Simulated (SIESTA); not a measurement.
**Energy of Bi2Te along an even scaling of the cell**

System: Bi2Te (I-42d, 6 atoms in the cell).
Method: Kohn-Sham DFT of a periodic cell, PBE, PseudoDojo 0.4 standard, converted to PSML, no spin polarisation (SIESTA 5.4.2).

The 7 runs differ only in the geometry, by an even scaling of the cell at fixed fractional positions. The structure derives from a Materials Project entry.

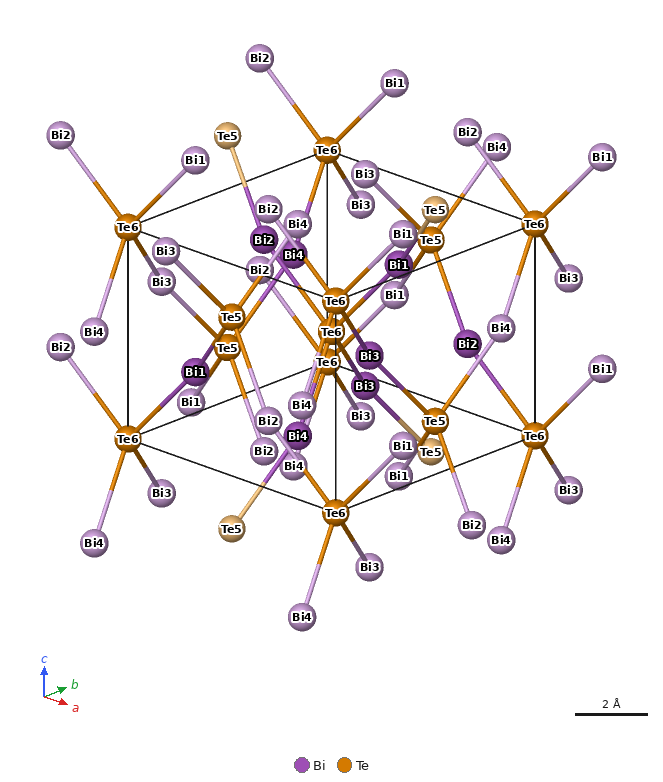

Figure 1. The structure of run 4 (ball-and-stick view of the cell 2 times as large as that of the calculation, set on its symmetry axes, seen at an oblique angle; neighbours outside the cell are drawn fainter; atoms are numbered from 1 in the order of the input). An atom can appear more than once, as a periodic image.

**Input of run 4**
```
SystemName                      Bi2Te
SystemLabel                     Bi2Te
NumberOfSpecies                 2
NumberOfAtoms                   6
%block ChemicalSpeciesLabel
  1  83 Bi
  2  52 Te
%endblock ChemicalSpeciesLabel

LatticeConstant                 1.0 Ang
%block LatticeVectors
    -4.0079070000     4.0079070000     3.1743210000
     4.0079070000    -4.0079070000     3.1743210000
     4.0079070000     4.0079070000    -3.1743210000
%endblock LatticeVectors
AtomicCoordinatesFormat         Fractional
%block AtomicCoordinatesAndAtomicSpecies
     0.4524660000     0.6250000000     0.3274660000  1  Bi
     0.2975340000     0.1250000000     0.6725340000  1  Bi
     0.8750000000     0.5475340000     0.1725340000  1  Bi
     0.3750000000     0.7024660000     0.8274660000  1  Bi
     0.7500000000     0.2500000000     0.5000000000  2  Te
     0.0000000000     0.0000000000     0.0000000000  2  Te
%endblock AtomicCoordinatesAndAtomicSpecies

%block kgrid.MonkhorstPack
    6   0   0  0.0
    0   6   0  0.0
    0   0   6  0.0
%endblock kgrid.MonkhorstPack
XC.Functional                   GGA
XC.Authors                      PBE
PAO.BasisSize                   DZP
PAO.EnergyShift                 0.003 Ry
Mesh.Cutoff                     500 Ry
OccupationFunction              FD
ElectronicTemperature           0.05 eV
MaxSCFIterations                120
SCF.MustConverge                false
SCF.Mixer.Method                Pulay
SCF.Mixer.Weight                0.25
SCF.Mixer.History               8
SCF.DM.Tolerance                5.0e-05
SCF.H.Tolerance                 1.0e-03 eV
WriteForces                     true
Charge.Mulliken                 end
%block PAO.Basis
  Bi 4
  n=6 0 2
    5.784 0.000
  n=6 1 2
    8.130 0.000
  n=5 2 2
    3.882 0.000
  n=6 2 1
    8.130
  Te 4
  n=5 0 2
    5.635 0.000
  n=5 1 2
    7.297 0.000
  n=4 2 2
    3.260 0.000
  n=5 2 1
    7.297
%endblock PAO.Basis
```

Command:
```bash
siesta < Bi2Te.fdf > Bi2Te.out 2>&1
```

Lattice vectors (Å) and fractional positions of run 4:
```
  -4.007907    4.007907    3.174321
   4.007907   -4.007907    3.174321
   4.007907    4.007907   -3.174321
Bi  0.452466  0.625000  0.327466
Bi  0.297534  0.125000  0.672534
Bi  0.875000  0.547534  0.172534
Bi  0.375000  0.702466  0.827466
Te  0.750000  0.250000  0.500000
Te  0.000000  0.000000  0.000000
```

Run 3 differs from it as follows:
```diff
-    -4.0079070000     4.0079070000     3.1743210000
-     4.0079070000    -4.0079070000     3.1743210000
-     4.0079070000     4.0079070000    -3.1743210000
+    -3.9810074848     3.9810074848     3.1530161903
+     3.9810074848    -3.9810074848     3.1530161903
+     3.9810074848     3.9810074848    -3.1530161903
```

**Results, with one run withheld**

| run | volume per atom (Å³) | free energy per atom, from the lowest run given (meV) | pressure (GPa) |
| --- | --- | --- | --- |
| 1 | 31.954 | 28.77 | 4.10 |
| 2 | 32.634 | 14.23 | 2.79 |
| 3 | 33.314 | ? | ? |
| 4 | 33.993 | 0.40 | 0.57 |
| 5 | 34.673 | 0.00 | −0.35 |
| 6 | 35.353 | 3.35 | −1.21 |
| 7 | 36.033 | 10.16 | −1.96 |

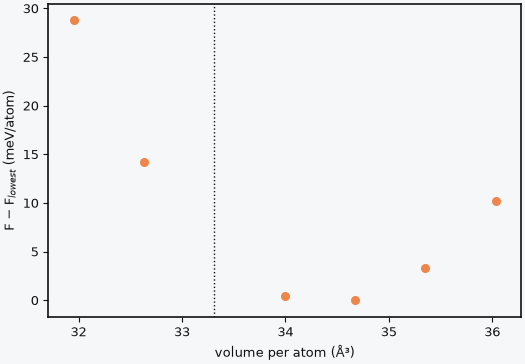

Figure 2. Free energy per atom of the runs given; the dotted line marks run 3.

Fit the runs given and predict run 3.

A cubic polynomial in V^(−2/3) (the Birch–Murnaghan form), fitted to the 6 runs given, misses them by at most 0.03 meV per atom. With x = V^(−2/3) − 0.09518 Å⁻², it reads F = 0.17856 + 1605.7 x + 1.2749e+06 x² + 3.3172e+06 x³ (meV per atom). At run 3 it gives 4.97 meV per atom, and the run itself gives 4.96. The slope of the fit gives a pressure −dF/dV of 1.61 GPa there, and the run prints 1.61 GPa. The fit has its minimum at 34.397 Å³ per atom, where V d²F/dV² gives 47 GPa. Cell shape and fractional positions are held, so this is the stiffness under even scaling; the relaxed bulk modulus wasn't computed.

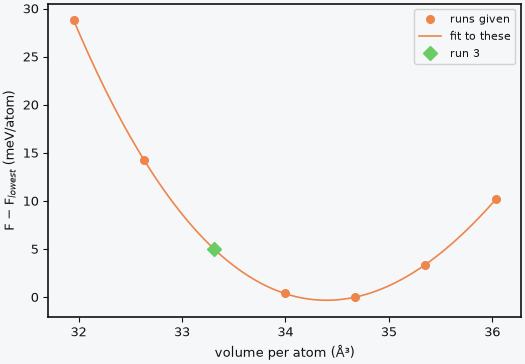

Figure 3. The fit and the withheld run.

**Some lines of the output (run 3)**
```
[...]
outcell: Cell volume (Ang**3)        :    199.8813
stepf: Fermi-Dirac step function
siesta: Etot    =    -14635.023865
siesta: FreeEng =    -14635.037354
        iscf     Eharris(eV)        E_KS(eV)     FreeEng(eV)     dDmax    Ef(eV) dHmax(eV)
siesta: E_KS(eV) =           -14635.4660
siesta: E_KS - E_eggbox =    -14635.4660
siesta: Etot    =    -14635.465992
siesta: FreeEng =    -14635.481738
siesta:         Fermi =      -3.956564
siesta: Cell volume =        199.881307 Ang**3
    Orbital volume contribution        =           6.685064 eV
```

Notes: Points of doubt noted for this run: mulliken charges of long orbitals. Spin–orbit coupling is left out, which matters for Bi. With a small basis of atomic orbitals these values can differ much from converged plane-wave results.

Timing: 7 timed runs behind this (PBE single point; inputs of 6 atoms) took 94 s to 1.7 min of wall time each (median 1.7 min), on one thread of Arm Neoverse V1. Launch command of the longest: `siesta Bi2Te.fdf > Bi2Te.out 2>&1`. The hosts were shared, so the times are rough.
